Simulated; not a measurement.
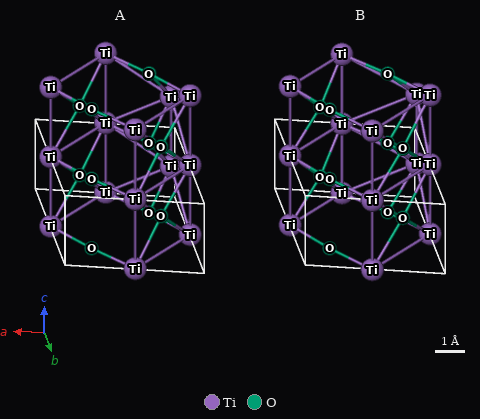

Two geometries of solid Ti3O4 (set up in P1), drawn at one scale. One is the start of a relaxation, the other its converged end. Style: ball-and-stick. Shown: the cell of the calculation, repeated 1 × 1 × 2 with one cell outlined, from a free direction.

Method: DFT PBEsol, scalar-relativistic, plane waves, PAW. (plane-wave cutoff 420 eV; k-point mesh 8 × 8 × 12; occupations gaussian; smearing width 0.15 eV; no spin polarisation; cell and atoms relaxed; force threshold 0.01 eV/Å; at most 80 steps)

### Which of the two is the end point?

Structure B is the relaxed one. The atom that moves furthest relative to the cell is a Ti atom (0.25 Å roughly along [−1 −1 0]). By element the largest moves are Ti 0.25 Å, O 0.10 Å. The volume changes by +0.4 %, with a = b 4.973 → 4.997 Å (+0.5 %), c 2.969 → 2.961 Å (−0.3 %), γ 108.3° → 108.9°. Near-neighbour distances that change, for instance: Ti–Ti 3.020 → 2.758 Å, Ti–Ti 2.799 → 3.054 Å, O–Ti 2.247 → 2.017 Å, O–Ti 1.833 → 2.017 Å. Among the angles between lasting bonds that change: Ti–O–Ti 107.4° → 94.4°, Ti–O–Ti 83.0° → 94.5°, Ti–O–Ti 82.4° → 92.1°. Within 0.06 Å the space group is Pm at the start and Amm2 at the end; at a tighter tolerance it can be lower. Over 10 accepted moves (11 points after the start) the energy falls by 106 meV per atom. Largest force component: 4.6 eV/Å at the start, 0.0021 eV/Å at the end. Pressure: 4.26 GPa at the start and 0.02 GPa at the end. At 1 point the geometry stayed and the basis and grid were re-selected for the new cell (energy shift of 0.2 meV per atom at most each time). Cost: 5.8 min on 2 threads of Intel(R) Xeon(R) 6975P-C (Granite Rapids) (shared host), peak memory 1 GiB.
